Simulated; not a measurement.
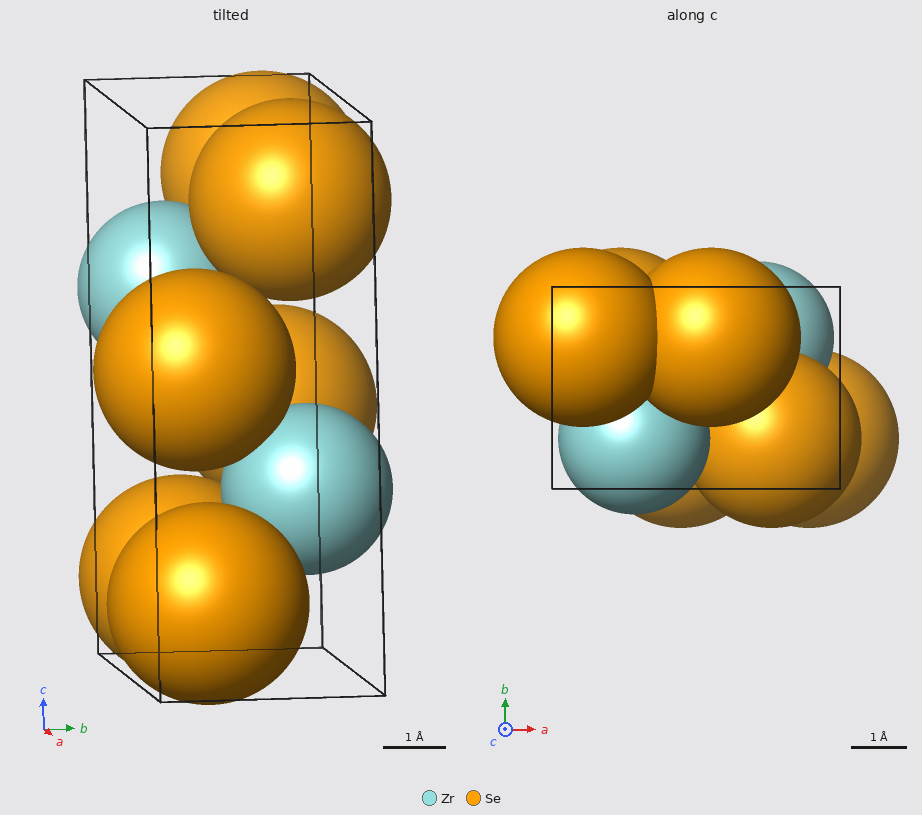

The image is a space-filling drawing of a crystal, viewed slightly off an axis and along the c axis. One conventional unit cell is framed, with atoms on its boundary repeated. Cell: a = 5.346 Å, b = 3.718 Å, c = 9.340 Å, α = 90.00°, β = 97.21°, γ = 90.00°.

- The material is ZrSe₃.
- The lattice is primitive monoclinic and the space group P2_1/m (No. 11).
- It has 8 atoms to the cell (2 Zr, 6 Se).
- About every Zr there are eight Se at about 2.7 to 2.8 Å. Se takes three kinds of site: 2e with four Zr at about 2.7 to 2.8 Å; 2e with two Zr and one Se in a trigonal pyramidal arrangement (about 2.7 Å to Zr, 2.4 Å to Se); 2e with two Zr and one Se in a trigonal pyramidal arrangement (about 2.7 Å to Zr, 2.4 Å to Se). Some metal-metal contacts may not be counted.

It goes back to a structure as deposited in the Crystallography Open Database. Earlier steps of the study may have refined or changed the cell and positions. The program was used for an electronic-structure calculation on it.

The PBE+D3(BJ) single point behind this (8 atoms in its input) took 3.7 min of wall time on 2 threads of Arm Neoverse V1, with a peak memory of 2.4 GiB. The command was `dft run input.yaml --threads 2 --pin off --max-ram 5120MiB --backend cpu --events-out ev --progress --plain --runs-dir out`. The host was shared, and the program was a development build.
